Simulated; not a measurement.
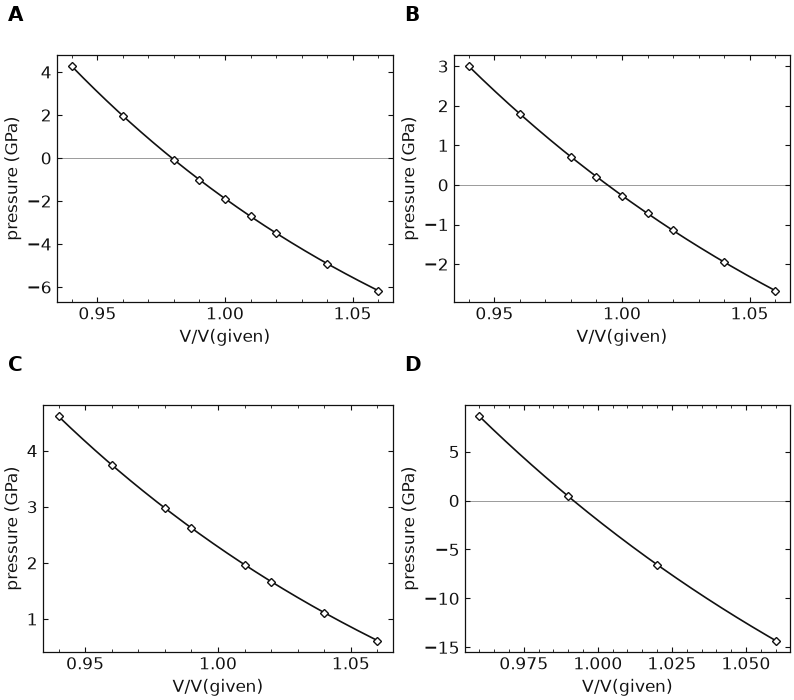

Each panel shows the pressure against V/V(given) for one of these solids: KCl, Pm-3m (No. 221), 24.0 Å³/atom; LiPd, P-6m2 (No. 187), 13.8 Å³/atom; MgSe, P6_3mc (No. 186), 26.3 Å³/atom; ZrO₂, P4_2/nmc (No. 137), 11.2 Å³/atom.

Computed with an electronic-structure code: periodic Kohn-Sham DFT of a crystal at fixed atoms, scaled to the stated factor times the given cell; pressure positive in compression, energy less spherical unpolarised free atoms. Level: PBEsol.

**Match the panels to the solids.**

A is LiPd (pressure from −6.2 GPa to 4.3 GPa); B is MgSe (pressure from −2.668 GPa to 2.995 GPa); C is KCl (pressure from 0.616 GPa to 4.611 GPa); D is ZrO₂ (pressure from −14.3 GPa to 8.6 GPa).

For KCl, limits of the calculation: PAW files made with PBE; the volumes run don't bracket the minimum of the energy, so any equilibrium value is extrapolated.

For LiPd, limits of the calculation: PAW files made with PBE; field gradient without spin-orbit coupling on heavy atoms; no gap: field gradients move with the k mesh; the atomic fractions, and in a volume scan the shape, are frozen while scaling, which makes layered, chain and framework solids too stiff.

For MgSe, limits of the calculation: the atomic fractions, and in a volume scan the shape, are frozen while scaling, which makes layered, chain and framework solids too stiff.

For ZrO₂, limits of the calculation: the atomic fractions, and in a volume scan the shape, are frozen while scaling, which makes layered, chain and framework solids too stiff.

Run times: 30 timed runs behind this (inputs of 2 to 6 atoms) took 1.8 to 30 s of wall time each (median 5.9 s), on 1 to 2 threads of Arm Neoverse V1. Launch command of the longest: `dft run input.yaml --threads 1 --pin off --max-ram 6144MiB --backend cpu --events-out ev --progress --plain --runs-dir out`. The hosts were shared, so the times are rough. The program was a development build.
